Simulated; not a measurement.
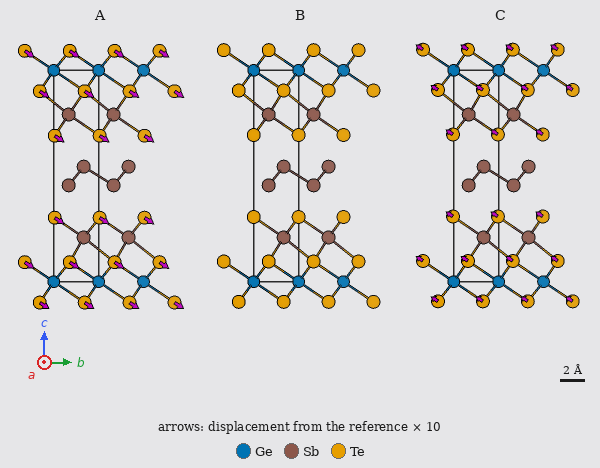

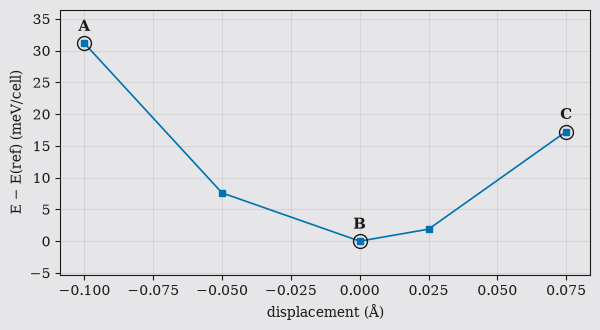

A scan of crystalline GeSb$_{4}$Te$_{4}$ (P-3m1): the whole Te sublattice is shifted rigidly, towards the nearest copy of atom 1 (Ge) at 3.015 Å, all else fixed. The lettered frames are marked on the plot. The picture is a ball-and-stick view of the cell of the calculation, repeated 2 × 2 × 1 with one cell outlined, seen along the a axis. Purple arrows: displacements from the reference.

These are results of DFT PBE, scalar-relativistic, plane waves, PAW, not measurements. Set-up: plane-wave cutoff 420 eV; k-point mesh 12 × 12 × 2; occupations gaussian; smearing width 0.03 eV; no spin polarisation. Energies (free energies at the smearing named) are counted from the relaxed crystal.

### Describe the profile.

Of the computed points the lowest is at the displacement 0.00 Å, 0.0 meV/cell. At the ends of the scan the energy is 31.1 meV/cell (−0.10 Å) and 17.3 meV/cell (0.075 Å). A fit over the points gives a curvature at zero of about 6.2 eV/Å² per cell. At the highest point the shortest interatomic distance is 2.92 Å, against 2.94 Å in the reference. The distortion takes the space group from P-3m1 to Cm.

Limits of the set-up: without a dispersion correction the spacing of layers or molecules that only dispersion holds together is unreliable.

Timing: 5 of the runs behind this (PBE single point; inputs of 9 atoms) took 59 s to 2.5 min of wall time each (median 2.3 min), on 2 threads of Intel Xeon at 2.5 GHz (Skylake/Cascade Lake). Launch command: `dft run input.yaml --threads 2 --pin off --max-ram 5120MiB --backend cpu --events-out ev --progress --plain --runs-dir out`. The hosts were shared, so the times are rough. The program was a development build.
